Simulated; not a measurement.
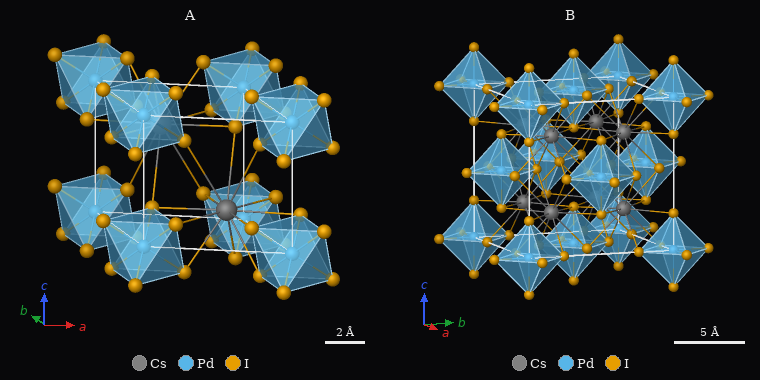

Two structures of Cs$_{2}$PdI$_{6}$, each relaxed to rest (conventional cells in solid outline, small ones repeated, not to one scale). Method: DFT, PBEsol, plane waves, PAW, without spin polarisation.

What are the two structures?

A: 9 atoms a cell on a primitive hexagonal lattice, P-3m1. B: 36 atoms a cell on a face-centred cubic lattice, Fm-3m.

Compare their energies: which is lower?

B is lower, by 51 meV/atom at this level of theory (energies at zero smearing). Volumes: A 41.0, B 38.8 Å³/atom.

One or both may be structure types tried for this composition rather than known phases.

Cost: of two timed runs behind this (PBEsol relaxation), the shorter took 27 s of wall time and the longer 1.9 min, on 4 threads of Arm Neoverse V1 or Arm Neoverse V2. Shared hosts; development build.
